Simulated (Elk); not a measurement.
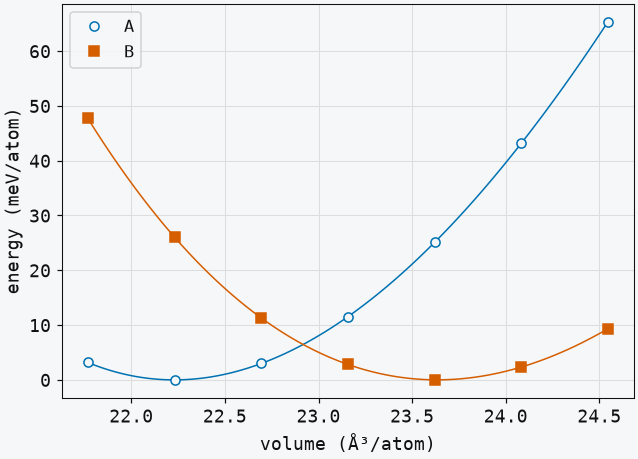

The figure compares two calculations of the energy against volume, each curve from its own zero. The first is for HfS₂, space group P-3m1 (No. 164).

The cell holds 3 atoms.

How it was computed, with Elk 11.2.3 (patched build): all-electron LAPW DFT, no spin polarisation; energies at scaled volumes of the given cell, shape and fractions fixed, counted from the fit's minimum, third-order Birch-Murnaghan fit. Level: LDA.

```csv
setting,value
k mesh,8×8×5
occupations,Fermi–Dirac
smearing width,0.05 eV
potentials,APW+lo converged
program settings,rgkmax 10
```

In the second, the level changes from LDA to PBE. The second calculation uses k mesh 8×8×5.

> Which of A and B is the second calculation, and what did the change do?

B. The equilibrium volume rises from 22.23 to 23.63 Å³/atom (+6.3 %) and the bulk modulus falls from 102 to 90 GPa (−12 %). As usual, the local density approximation binds more tightly than this gradient-corrected functional.

For both, limits of the calculation: the atomic fractions, and in a volume scan the shape, are frozen while scaling, which makes layered, chain and framework solids too stiff.

V0 and the bulk modulus come from third-order Birch–Murnaghan fits.

Wall-clock times with 3 atoms in the input: LDA equation of state, 16 min on 4 threads of Arm Neoverse V1; PBE equation of state, 30 min on 4 threads of Intel Xeon at 2.5 GHz (Skylake/Cascade Lake). Launch command: `OMP_NUM_THREADS=4 elk`. Each time covers all that its run computed. The hosts were shared with other jobs.
